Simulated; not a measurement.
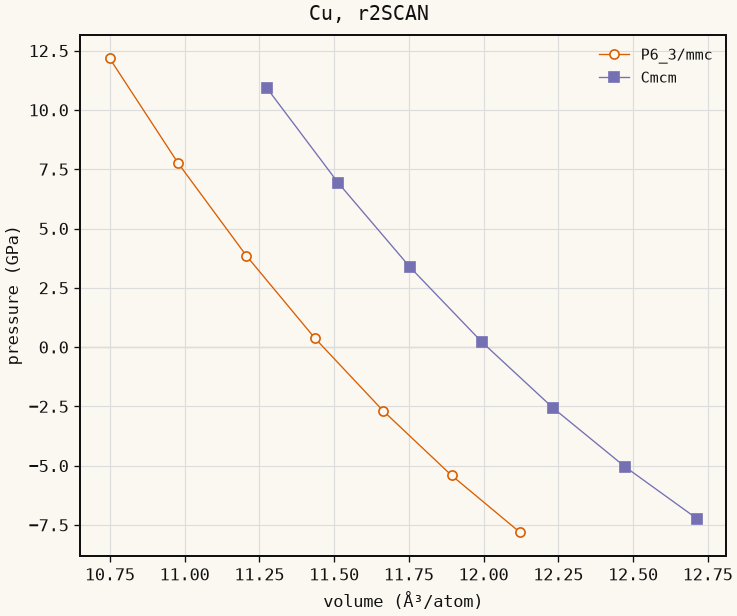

The picture above shows the pressure against volume, with one curve for each structure, for Cu.

Calculation: plane-wave DFT, no spin polarisation; energies at scaled volumes of the given cell, shape and fractions fixed, counted from the fit's minimum, third-order Birch-Murnaghan fit. Level: r2SCAN.

```json
{"setting": "occupations", "value": "Fermi–Dirac"}
{"setting": "smearing width", "value": "0.05 eV"}
{"setting": "potentials", "value": "built-in PAW"}
{"setting": "wave cutoff", "value": "500 eV"}
{"setting": "density cutoff", "value": "2000 eV"}
```

Settings that differ: P6_3/mmc: k mesh 12×12×7; Cmcm: k mesh 11×11×11.

The numbers behind the figure:

P6_3/mmc:
```json
{"volume (Å³/atom)": "10.75", "pressure (GPa)": "12.17"}
{"volume (Å³/atom)": "10.98", "pressure (GPa)": "7.76"}
{"volume (Å³/atom)": "11.21", "pressure (GPa)": "3.85"}
{"volume (Å³/atom)": "11.44", "pressure (GPa)": "0.38"}
{"volume (Å³/atom)": "11.66", "pressure (GPa)": "-2.69"}
{"volume (Å³/atom)": "11.89", "pressure (GPa)": "-5.41"}
{"volume (Å³/atom)": "12.12", "pressure (GPa)": "-7.81"}
```

Cmcm:
```json
{"volume (Å³/atom)": "11.27", "pressure (GPa)": "10.94"}
{"volume (Å³/atom)": "11.51", "pressure (GPa)": "6.92"}
{"volume (Å³/atom)": "11.75", "pressure (GPa)": "3.37"}
{"volume (Å³/atom)": "11.99", "pressure (GPa)": "0.22"}
{"volume (Å³/atom)": "12.23", "pressure (GPa)": "-2.58"}
{"volume (Å³/atom)": "12.47", "pressure (GPa)": "-5.05"}
{"volume (Å³/atom)": "12.71", "pressure (GPa)": "-7.23"}
```

Caveats: the atomic fractions, and in a volume scan the shape, are frozen while scaling, which makes layered, chain and framework solids too stiff.

Of two timed runs behind this (r2SCAN equation of state; inputs of 2 atoms), the shorter took 48 s of wall time and the longer 64 s, on 2 threads of Intel Xeon at 2.5 GHz (Skylake/Cascade Lake) or Intel Xeon at 2.7 GHz. The hosts were shared with other jobs. The program was a development build.
